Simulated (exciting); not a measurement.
System: rocksalt TiC, space group Fm-3m (No. 225), 2 atoms in the primitive cell.

```
Ti C
1.0
     0.00000    2.16572    2.16572
     2.16572    0.00000    2.16572
     2.16572    2.16572    0.00000
Ti C
1 1
Cartesian
  0.0000 0.0000 0.0000
  2.1657 2.1657 2.1657
```

Method: revPBE, all-electron LAPW+lo, shipped species files, valence relativity iora*, no spin polarisation, no spin-orbit coupling, 11×11×11 k mesh, Fermi-Dirac smearing of 0.05 eV (exciting).

What does the calculation give for the electronic structure? The path is Γ–X–W–K–Γ–L–U–W–L–K|U–X.

A metal: 4 bands cross the Fermi level along this path. Bands cross the Fermi level on Γ–X, X–W, K–Γ, Γ–L and U–X, and not on W–K, L–U, U–W, W–L and L–K. The density of states at the Fermi level is about 0.3 per eV and cell (mean within 0.25 eV), or 0.15 per atom. By projected weight, the states within 0.3 eV of the Fermi level are Ti d (58 %) and C p (38 %).

The cell is a database's computed one. Bands are joined in order of energy, so crossings between the computed points show as kinks or gaps.

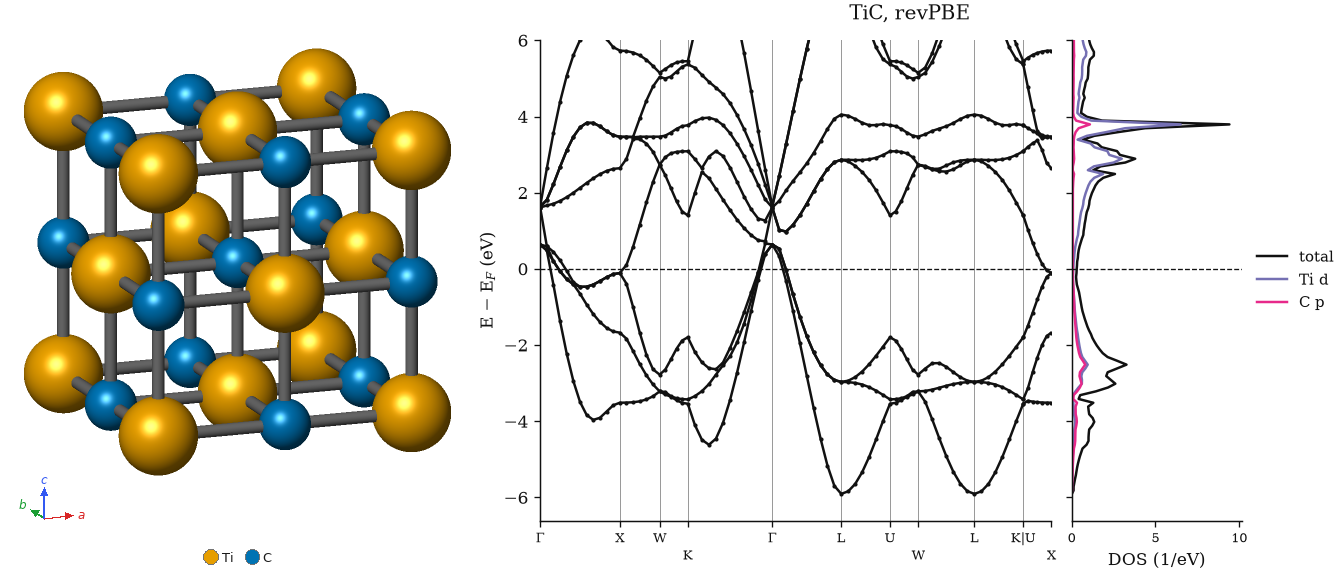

Band structure and density of states, beside the structure. Energies are counted from the Fermi level. The partial curves are projected inside the muffin-tin spheres; the rest of the total lies in parts that aren't drawn and between the spheres.

Time and hardware: the revPBE band structure behind this (2 atoms in its input) took 2.4 min of wall time on one thread of Arm Neoverse V2. Launch command: `OMP_NUM_THREADS=1 exciting_smp`. The host was shared, so the time is rough.
